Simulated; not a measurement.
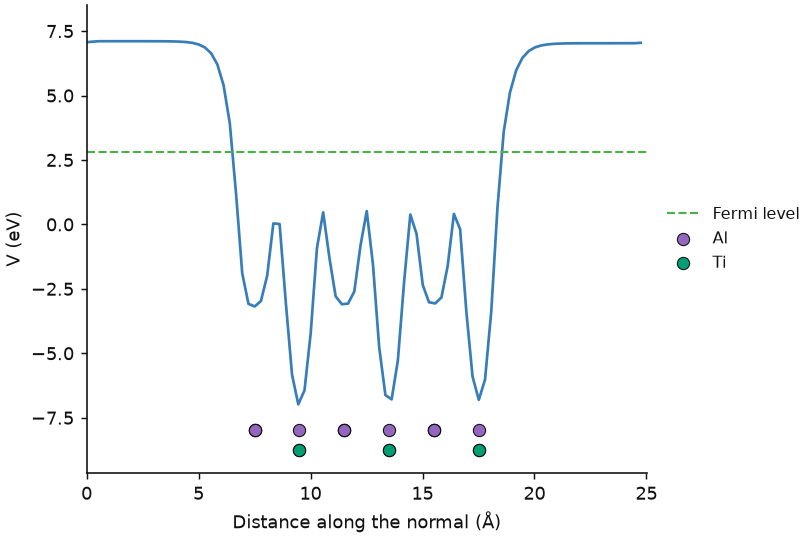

Plane-averaged electrostatic potential energy of an electron across the slab; circles at the bottom mark the heights of the atoms.

This input was run:

```
crystal:
  lattice:
    - [3.9332707229, 0.0, 0.0]
    - [-1.9666353615, 6.0747360002, 0.0]
    - [0.0, 0.0, 25.0193676437]
  atoms:
    - { symbol: Al, position: [0.8270919801, 0.6541839601, 0.2997677682] }
    - { symbol: Al, position: [0.1729080199, 0.3458160399, 0.2997677682] }
    - { symbol: Al, position: [0.5, 0.0, 0.2997677682] }
    - { symbol: Ti, position: [0.6560194571, 0.3120389141, 0.3798606609] }
    - { symbol: Ti, position: [0.3439805429, 0.6879610859, 0.3798606609] }
    - { symbol: Al, position: [0.0, 0.0, 0.3798606609] }
    - { symbol: Al, position: [0.8270919801, 0.6541839601, 0.4599535536] }
    - { symbol: Al, position: [0.1729080199, 0.3458160399, 0.4599535536] }
    - { symbol: Al, position: [0.5, 0.0, 0.4599535536] }
    - { symbol: Ti, position: [0.6560194571, 0.3120389141, 0.5400464464] }
    - { symbol: Ti, position: [0.3439805429, 0.6879610859, 0.5400464464] }
    - { symbol: Al, position: [0.0, 0.0, 0.5400464464] }
    - { symbol: Al, position: [0.8270919801, 0.6541839601, 0.6201393391] }
    - { symbol: Al, position: [0.1729080199, 0.3458160399, 0.6201393391] }
    - { symbol: Al, position: [0.5, 0.0, 0.6201393391] }
    - { symbol: Ti, position: [0.6560194571, 0.3120389141, 0.7002322318] }
    - { symbol: Ti, position: [0.3439805429, 0.6879610859, 0.7002322318] }
    - { symbol: Al, position: [0.0, 0.0, 0.7002322318] }
basis:
  ecutwfc: 420
kpoints:
  mp_grid: { grid: [9, 6, 1] }
hamiltonian:
  xc: pbe
scf:
  occupations: { method: gaussian, width: 0.1 }
output:
  forces: true
  stress: true
  eigenvalues: true
  write_density: true
  write_potential: true
  elf: true
  volumetric_format: npy
efield:
  axis: 3
  dipole_correction: true
  ramp_width: 0.04
```

Command:
```bash
dft run input.yaml --threads 2 --pin off --max-ram 5120MiB --backend cpu --events-out ev --progress --plain --runs-dir out
```

> Read off the work function of each face.

The work function is 4.20 eV at the right face and 4.28 eV at the left.

> Do the two faces differ, and what does that say about the slab's dipole?

The vacuum levels differ by 0.08 eV, so the slab carries a dipole along its normal.

The atoms aren't at rest in this cell (largest force 0.8 eV/Å), so the relaxed material can differ.

Run time: the PBE single point behind this (18 atoms in its input) took 99 s of wall time on 2 threads of Intel Xeon Platinum 8175M (Skylake/Cascade Lake), with a peak memory of 1.4 GiB. The host was shared, and the program was a development build.
